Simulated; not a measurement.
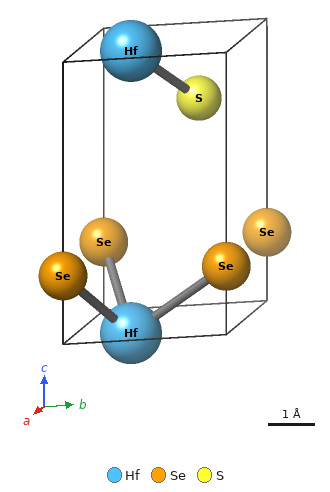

Fig. 1: The structure as given in the input (ball-and-stick view of the cell of the calculation, seen slightly off an axis). Near neighbours in the crystal (not all of them lie inside the picture): Hf has 3 S at 2.54 Å and 3 Se at 2.67 Å; Se has 3 Hf at 2.67 Å; S has 3 Hf at 2.54 Å.

**HfSeS: single-point calculation**

The run: single-point calculation of HfSeS (P3m1, 3 atoms in the cell). Method and program: DFT PBE+D3(BJ), scalar-relativistic, plane waves, PAW, no spin polarisation.

The structure derives from a Materials Project entry. Figures and captions count atoms from 1; the log counts them from 0 in places.

**Output**
```
Engine: dft, x86_64-unknown-linux-gnu
Pseudopotentials: kind: paw
Pseudopotential: Hf, paw, valence charge 26, recommended cutoff 420 eV (normal), Hf.paw
Pseudopotential: Se, paw, valence charge 16, recommended cutoff 420 eV (normal), Se.paw
Pseudopotential: S, paw, valence charge 6, recommended cutoff 420 eV (normal), S.paw
Functional definition: PBE
  parameter kappa = 0.804
  parameter beta = 0.06672455060314922
  exchange = pbe_x(kappa = kappa, mu = beta*pi^2/3)
  correlation = pbe_c(beta = beta)
Crystal: 3 atoms, lattice volume = 74.575 Å³
Basis set: ecut = 420 eV, 1461 PW (Γ), exchange–correlation on 50×50×90 points (8 copies of the dense FFT grid, shifted against one another)
Bands: 29, of which v1, the nominal top of the filled ones, is band 24 counted from 1 (23 counted from 0)
Symmetry: 6 space group operations
Space group: P3m1 (ITA 156), of the structure as read, at distance tolerance 4.2e-5 Å
k-points: 24 of 144 (time reversal used)
Non-local potential: Hf, projectors of the file, l = 0: 3, l = 1: 2, l = 2: 2, l = 3: 3
Non-local potential: Se, projectors of the file, l = 0: 2, l = 1: 2, l = 2: 3, l = 3: 1
Non-local potential: S, projectors of the file, l = 0: 2, l = 1: 2, l = 2: 2
PAW form: soft (Blöchl's): semilocal exchange-correlation on the pseudo side does not see the compensation charge
PAW one-centre angular grid: Hf, 590 points (default); XC on 64 Gauss nodes
PAW one-centre angular grid: Se, 590 points (default); XC on 64 Gauss nodes
PAW one-centre angular grid: S, 110 points (default); XC on 64 Gauss nodes
Initial density: superposition of atomic densities (neutral atoms: chi_scale 0, normalization atom), corrected by the library's trained network
Initial wavefunctions: pseudopotential atomic-orbital guess
Functional: x = pbe(κ = 0.804, μ = 0.2195149727645171), c = pbe(β = 0.06672455060314922)
SCF iter   1: F=—  HF=-22097.831199 eV  |F-HF|=—  |Δ(HF+E_count)|=         —  Δρ=1.51e-3  dr2=1.87e-3  ethr=1.77e-3  ⟨swp⟩=5.4  Hψ=2617  notcnv=0
preconditioner: auto → Resta (q_TF=auto, 2.535 Å⁻¹)  ε∞=4.8  [insulator: Δε(μ)=0.784 eV  Ē_g=12.065 eV  σ=0.100 eV  W_gap=1.00  n_scr=22 (ndim 8)  ℏωp=23.6 eV  f_vac=0.152  D(μ)=0.00/eV (n_scr^D=0)  ε∞_Penn≈4.8]
SCF iter   2: F=—  HF=-22097.830943 eV  |F-HF|=—  |Δ(HF+E_count)|=   2.55e-4  Δρ=9.10e-4  dr2=4.30e-4  ethr=3.89e-6  ⟨swp⟩=2.3  Hψ=1430  notcnv=0
SCF iter   3: F=—  HF=-22097.831204 eV  |F-HF|=—  |Δ(HF+E_count)|=   2.60e-4  Δρ=2.66e-4  dr2=9.97e-5  ethr=8.97e-7  ⟨swp⟩=2.6  Hψ=1193  notcnv=0
SCF iter   4: F=—  HF=-22097.831184 eV  |F-HF|=—  |Δ(HF+E_count)|=   1.97e-5  Δρ=8.46e-5  dr2=7.77e-6  ethr=2.08e-7  ⟨swp⟩=2.0  Hψ=1024  notcnv=0
SCF iter   5: F=—  HF=-22097.831188 eV  |F-HF|=—  |Δ(HF+E_count)|=   4.09e-6  Δρ=5.43e-5  dr2=3.04e-6  ethr=1.62e-8  ⟨swp⟩=2.0  Hψ=1242  notcnv=0
SCF iter   6: F=—  HF=-22097.831190 eV  |F-HF|=—  |Δ(HF+E_count)|=   1.46e-6  Δρ=1.86e-5  dr2=3.19e-7  ethr=6.32e-9  ⟨swp⟩=2.0  Hψ=1086  notcnv=0
SCF iter   7: F=-22097.831190 eV  HF=-22097.831190 eV  |F-HF|=1.01e-7  |Δ(HF+E_count)|=   5.38e-7  Δρ=6.76e-6  dr2=5.19e-8  ethr=2.08e-10  ⟨swp⟩=8.0  Hψ=3027  notcnv=0
SCF 1 converged in 7 iterations: F = -22097.831190 eV  dr2 = 5.19e-8
  greatest PAW one-centre occupation: 1.000 electrons in one spin orbital (limit 2), on the Se atom at site 1 (counted from 0), in its partial waves of l = 2
SCF converged after 7 iterations
Free energy (F): -22097.831190 eV
Harris-Foulkes:  -22097.831190 eV  (|F-HF|=1.01e-7)
Internal energy: -22097.831190 eV  (E = F + TS)
E sigma→0 (E₀):  -22097.831190 eV
Fermi energy:    9.616438 eV
--- Per-component energies (eV) ---
  E_band       = -586.328588
  E_kinetic    = 646.589998
  E_local      = -10887.080419  (includes V_loc(G=0)·N_el)
  E_nonlocal   = -1811.792120
  E_hartree    = 5138.774442
  E_xc         = -501.400926
  E_vxc        = -451.801720  (∫ρ·V_xc dr)
  E_paw        = -9437.797583  (= ΣΔE_a)
  E_vpaw       = 1640.197290  (= ΣTr[D̂ρ^β])
  E_aug_tail   = -0.000565  (compensation charges beyond the density's cutoff)
  E_ewald      = -5244.134298
  E_disp       = -0.989718  (pairwise vdW)
  E_smearing   = -0.000000  (= −TS)
  E_closure    = -0.000000  (closes the sum)
  Σ components = -22097.831190   (vs F -22097.831190, Δ=0.00e0)
--- Forces (eV/Å), atoms counted from 1 ---
  atom   1  Hf    -0.00000000     0.00000000    -0.09128646
  atom   2  Se     0.00000000    -0.00000000     0.31206078
  atom   3  S     -0.00000000     0.00000000    -0.22082882
  max |Σ_I F_I| component: 5.45e-5 eV/Å
--- Stress (GPa, compression-positive) ---
       -0.609451       0.000000      -0.000000
        0.000000      -0.609451       0.000000
       -0.000000       0.000000       0.084892
  P = ⅓ Tr σ = -0.3780 GPa (-3.780 kbar)
--- Band table (eV; the first three rows and the last of 24) ---
  k-point 0: bands = ["-53.1354", "-37.3553", "-37.3553", "-37.3484", "-37.3484", "-37.3458", "-21.8109", "-21.7174", "-21.7174", "-4.1153", "-3.2517", "-3.0993", "-3.0772", "-3.0772", "-3.0723", "-3.0723", "-3.0622", "-2.4682", "4.4133", "6.2813", "6.2813", "8.9064", "9.2335", "9.2335", "10.8453", "10.8453", "11.4116", "13.9010", "14.3806"]
  k-point 1: bands = ["-53.1354", "-37.3553", "-37.3553", "-37.3484", "-37.3484", "-37.3458", "-21.8109", "-21.7174", "-21.7174", "-4.0505", "-3.2726", "-3.0993", "-3.0772", "-3.0772", "-3.0723", "-3.0723", "-3.0622", "-2.5609", "4.7580", "6.2918", "6.2918", "8.1512", "9.1912", "9.1912", "10.8341", "10.8341", "11.5806", "14.4985", "14.5179"]
  k-point 2: bands = ["-53.1354", "-37.3553", "-37.3553", "-37.3484", "-37.3484", "-37.3458", "-21.8110", "-21.7174", "-21.7174", "-3.9734", "-3.3045", "-3.0993", "-3.0772", "-3.0772", "-3.0723", "-3.0723", "-3.0622", "-2.6530", "5.2347", "6.3025", "6.3025", "7.3797", "9.1496", "9.1496", "10.8227", "10.8227", "11.6575", "14.6645", "14.6645"]
  k-point 23: bands = ["-53.1301", "-37.3550", "-37.3549", "-37.3484", "-37.3482", "-37.3453", "-21.8288", "-21.8246", "-21.7744", "-3.1914", "-3.1384", "-3.0895", "-3.0839", "-3.0799", "-3.0787", "-3.0639", "-2.6346", "-2.4765", "5.2193", "5.2644", "5.5217", "6.9102", "7.1835", "7.2663", "11.5660", "12.0692", "12.2599", "14.7324", "15.1397"]
```

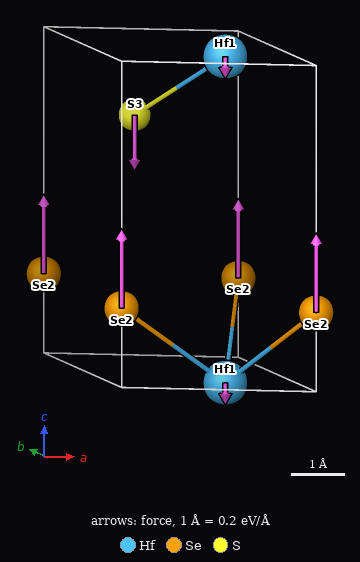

Fig. 2: Forces on the atoms as pink arrows (ball-and-stick view of the cell of the calculation, seen slightly off an axis; atoms are numbered from 1 in the order of the input). The largest act on Se2 (0.31 eV/Å); S3 (0.22 eV/Å). The geometry is not a stationary point of this energy.

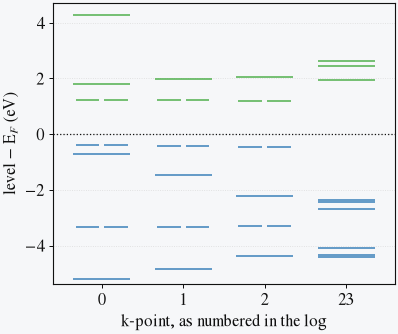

Fig. 3: Kohn–Sham levels near the Fermi level (dotted) at the few k-points that the log prints; levels within 0.02 eV of each other stand side by side. Among these points the highest filled and lowest empty levels are 1.59 eV apart; the gap on the full mesh, 0.77 eV, has an edge at a point that isn't printed.

The run was set up as follows.

**Input**
```yaml
crystal:
  lattice:
    - [3.7020407655, 0.0, 0.0]
    - [-1.8510203827, 3.2060613488, 0.0]
    - [0.0, 0.0, 6.2831612907]
  atoms:
    - { symbol: Hf, position: [0.66666667, 0.33333333, 0.98812109] }
    - { symbol: Se, position: [0.0, 0.0, 0.24248426] }
    - { symbol: S, position: [0.33333333, 0.66666667, 0.76939465] }
basis:
  ecutwfc: 420
kpoints:
  mp_grid: { grid: [6, 6, 4] }
hamiltonian:
  xc: pbe
  dispersion: d3bj
scf:
  occupations: { method: gaussian, width: 0.1 }
output:
  forces: true
  stress: true
  eigenvalues: true
```

Launched with:
```bash
dft run input.yaml --threads 2 --pin off --max-ram 5120MiB --backend cpu --events-out ev --progress --plain --runs-dir out
```

**Summary**

| quantity | value |
| --- | --- |
| outcome | converged |
| space group (tolerance 0.01 Å) | P3m1 (156) |
| electrons treated | 48 |
| free energy | −22097.8312 eV |
| Fermi energy | 9.616 eV |
| gap on the k-point mesh | 0.77 eV |
| pressure | −0.38 GPa |
| largest force (length of the vector) | 0.312 eV/Å |
| hardware | 2 threads of Intel Xeon (Sapphire Rapids), 16 GiB of memory available, shared host |
| wall time | 2.7 s (CPU time 4.1 s) |
| peak memory | 0.41 GiB |

Spin–orbit coupling is left out, which matters for Hf.
